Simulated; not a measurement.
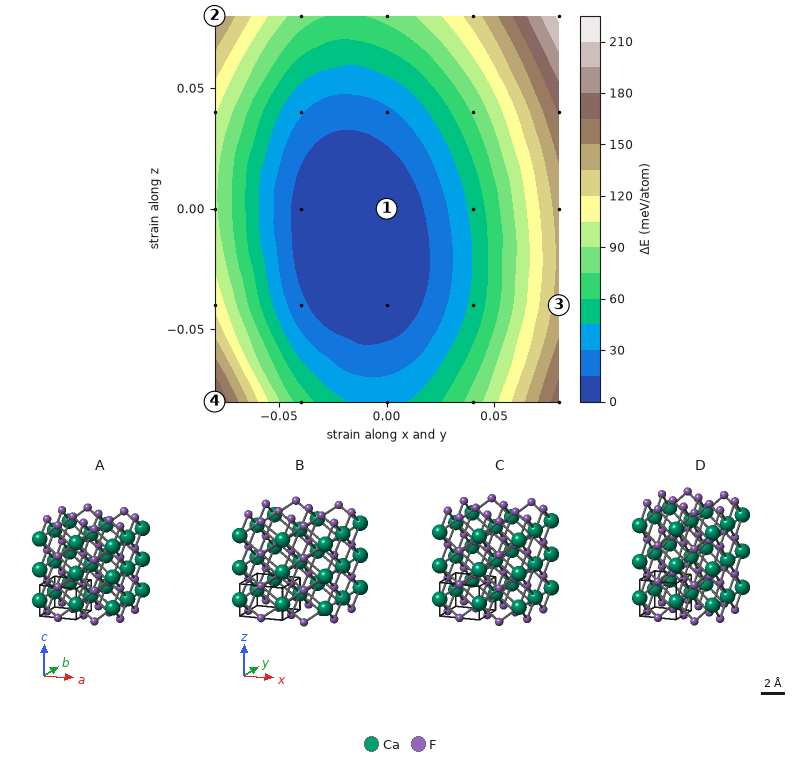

Solid CaF2 (P4/mmm): the cell is strained equally along x and y and separately along z, with the atoms kept at their fractional coordinates. x, y and z are the Cartesian axes of the input. The map is interpolated between the computed points (dots). The frames are shuffled; each belongs to one numbered point. A ball-and-stick model of the cell of the calculation, repeated 2 × 2 × 3 with one cell outlined, seen slightly off an axis.

Level of theory: DFT r2SCAN, scalar-relativistic, plane waves, PAW. (plane-wave cutoff 500 eV; k-point mesh 6 × 6 × 8; occupations gaussian; smearing width 0.05 eV; no spin polarisation). Energies (free energies at the smearing named) are counted from the cell as listed in its source, which wasn't relaxed.

Which frame belongs to which numbered point?

Answer. Point 1 is frame C, at (0.000, 0.000) and 0.0 meV/atom; 2 is frame D, at (−0.080, 0.080) and 152.7 meV/atom; 3 is frame B, at (0.080, −0.040) and 141.5 meV/atom; 4 is frame A, at (−0.080, −0.080) and 184.4 meV/atom. In pairs of (strain along x and y; strain along z): the lowest computed point lies at (0.000, 0.000) (0.0 meV/atom), the highest at (0.080, 0.080) (212.7 meV/atom).  Over the ranges scanned the energy rises more along the first axis, the in-plane strain. The pressure runs from −12.8 GPa at (0.080, 0.080) to 29.0 GPa at (−0.080, −0.080).

Timing: 25 of the runs behind this (r2SCAN single point; inputs of 3 atoms) took 2.7 to 5.1 s of wall time each (median 4.1 s), on one thread of Arm Neoverse V2 or virtual AMD Turin (Zen 5). Launch command: `dft run input.yaml --threads 1 --pin off --max-ram 2560MiB --backend cpu --events-out ev --progress --plain --runs-dir out`. The hosts were shared, and the program was a development build.
